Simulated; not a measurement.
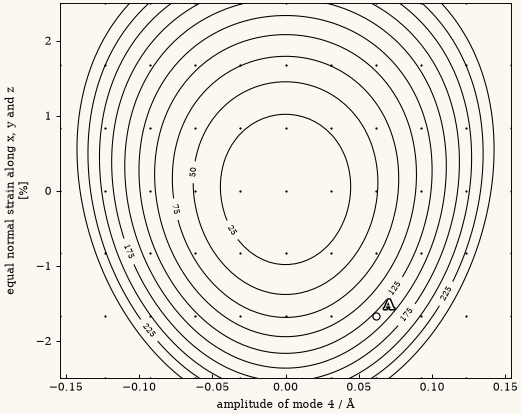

Si2Mo (I4/mmm, No. 139; 3 atoms in the cell). 
- The energy is mapped over a normal mode and a strain (zone-centre modes of the 3-atom cell of this scan) (x along [1 0 0], y along [0 1 0], z along [0 0 1] of the conventional cell).
- Coordinates scanned: (1) amplitude of mode 4 (278 cm⁻¹), largest displacement in the unstrained cell; (2) equal normal strain along x, y and z.
- Nothing is relaxed (the pattern is fixed in fractional coordinates).
- The grid has 11 × 7 points; 42 points were computed and 35 follow by symmetry.
- Points are written as (first, second).
- Energies: meV per cell, counted from the lowest grid point.
- Method: DFT PBEsol, scalar-relativistic, plane waves, PAW. Settings: cutoff 420 eV, k-mesh 18×18×18, gaussian smearing 0.15 eV, no spin polarisation.

Drawn: contour lines labelled in meV (none above 250), dots at the grid points, the point A. Between grid points the surface is interpolated.

Q: Is A at rest? If not, where is it pushed?

A: A, at (0.062 Å, −1.67 %), is not a stationary point. The computed force is 1900 meV for each Å towards smaller values of the first coordinate and 96 meV for each 1 % towards larger values of the second coordinate.

PAW datasets: the set soft_1.

Run time: the run behind this (3 atoms in its input) took 19 min (wall time) on 2 threads of Arm Neoverse V1. Launch command: `dft run input.yaml --threads 2 --pin off --max-ram 4096MiB --backend cpu --events-out ev --progress --plain --runs-dir out`. The host was shared with other jobs. The program was a development build.
